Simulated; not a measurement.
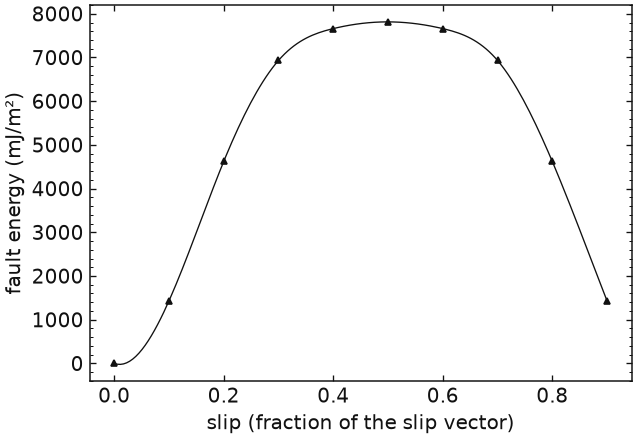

The picture above shows the fault energy against slip for Al₃GaN₄, space group P-43m (No. 215).

Starting cell:
```xyz
16
Lattice="0.0000 -4.4070 0.0000 0.0000 0.0000 -4.4070 8.8140 0.0000 0.0000" Properties=species:S:1:pos:R:3 pbc="T T T"
Al    0.5394   -2.2035   -4.4070
Al    4.9464   -2.2035   -4.4070
Al    0.5394    0.0000   -2.2035
Al    4.9464    0.0000   -2.2035
Al    2.7429   -2.2035   -2.2035
Al    7.1499   -2.2035   -2.2035
Ga    2.7429    0.0000   -4.4070
Ga    7.1499    0.0000   -4.4070
N     1.6178   -1.1251   -3.2819
N     6.0248   -1.1251   -3.2819
N     1.6178   -3.2819   -1.1251
N     6.0248   -3.2819   -1.1251
N     8.2750   -1.1251   -1.1251
N     3.8680   -1.1251   -1.1251
N     8.2750   -3.2819   -3.2819
N     3.8680   -3.2819   -3.2819
```

How it was computed, with an electronic-structure code: rigid slide of a crystal across a plane by tilting cell vector c, one fault a cell, unrelaxed, by plane-wave density functional theory with PAW datasets, free energies less that of the undisturbed cell; scalar-relativistic. Level: PBEsol, no spin polarisation.

```
          setting                                       value
      wave cutoff                                      420 eV
           k mesh                                       5×5×3
      occupations                                    Gaussian
   smearing width                                     0.05 eV
          k shift                      (0, 0, 0) (mesh steps)
            start                                     relaxed
height of the cut               0 (fraction of cell vector c)
      slip vector  (1, 0) (multiples of cell vectors a and b)
```

The points at slip 0.6, 0.7, 0.8 and 0.9 follow from computed ones by symmetry.

From this curve and the settings, what does the calculation give for the shear traction and gap on the k mesh at the same points?

The shear traction goes from 0 GPa at slip 0.0 to −61 GPa at 0.9, not monotonically, with a high of 72 GPa at 0.2 and a low of −72 GPa at 0.8. The gap on the k mesh is zero at slip 0.5 and open elsewhere, at most 3.321 eV at 0.0.

```csv
slip (fraction of the slip vector),shear traction (GPa),gap on the k mesh (eV)
0.0,0,3.321
0.1,61,2.966
0.2,72,2.151
0.3,31,0.868
0.4,8,0.049
0.5,0,0.000
0.6,-8,0.049
0.7,-31,0.868
0.8,-72,2.151
0.9,-61,2.966
```

Note: gap closes along the scan on a mesh chosen for the insulator; no spin polarisation, a magnetic state may lie lower; odd k mesh can miss points on the zone edge.

Cost: 6 of the runs behind this (PBEsol single point; inputs of 16 atoms) took 9.1 to 27 s of wall time each (median 20 s), on 2 threads of Intel Xeon Platinum 8259CL (Skylake/Cascade Lake). Launch command: `dft run input.yaml --threads 2 --pin off --max-ram 5120MiB --backend cpu --events-out ev --progress --plain --runs-dir out`. The hosts were shared, and the program was a development build.
